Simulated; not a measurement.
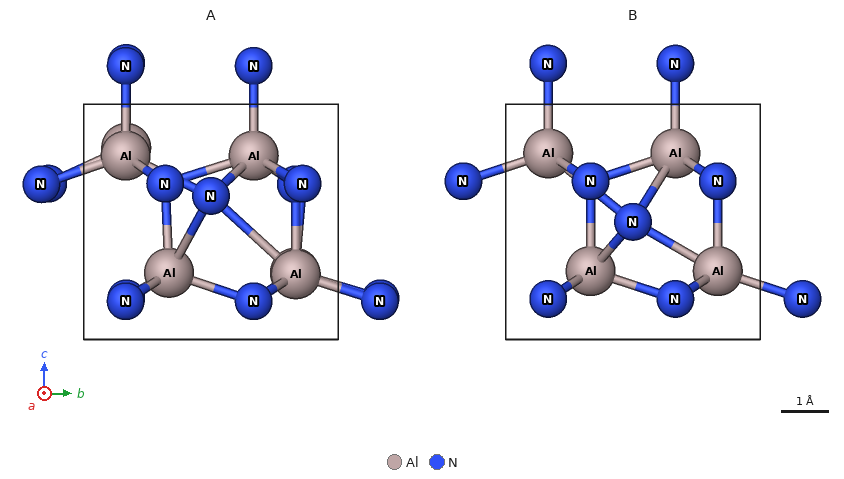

Two geometries of a defect cell of composition Al$_{8}$N$_{9}$ (coarse preliminary run), drawn at one scale. One is the start of a relaxation, the other its converged end. A ball-and-stick model of the cell of the calculation, reduced to other axes (origin shifted), seen along the a axis. Lengths and directions refer to the drawn axes.

All numbers below come from DFT PBE, scalar-relativistic, plane waves, PAW. Settings: plane-wave cutoff 420 eV; k-point mesh 1 × 1 × 1; occupations gaussian; smearing width 0.01 eV; collinear spin; atoms relaxed in a fixed cell; force threshold 0.025 eV/Å; at most 45 steps.

**Which of the two is the end point?**

Structure A is the relaxed one. Case: N interstitial, charge +0, atoms relaxed at the host's cell. An N atom moves most: 0.55 Å along +c. By element the largest moves are N 0.55 Å, Al 0.12 Å. The cell stays as it was. Near-neighbour distances that change, for instance: Al–N 2.090 → 2.425 Å, Al–N 2.323 → 2.013 Å, Al–N 1.915 → 1.811 Å, Al–N 1.902 → 1.982 Å. Among the angles between lasting bonds that change: Al–N–Al 84.7° → 103.1°, N–Al–N 128.9° → 115.3°, N–Al–N 122.9° → 135.8°. Over 6 geometry steps the energy falls by 1.400 eV per cell of the calculation. The largest force component goes from 2.5 to 0.0035 eV/Å. Cost: 4.8 s on 4 threads of Arm Neoverse V2 (shared host), peak memory 0.2 GiB.

Limits of the set-up: the k-point mesh may be coarse for a cell with partly filled bands; the periodic images lie only 5.0 Å apart, so the values are limited by the cell's size.
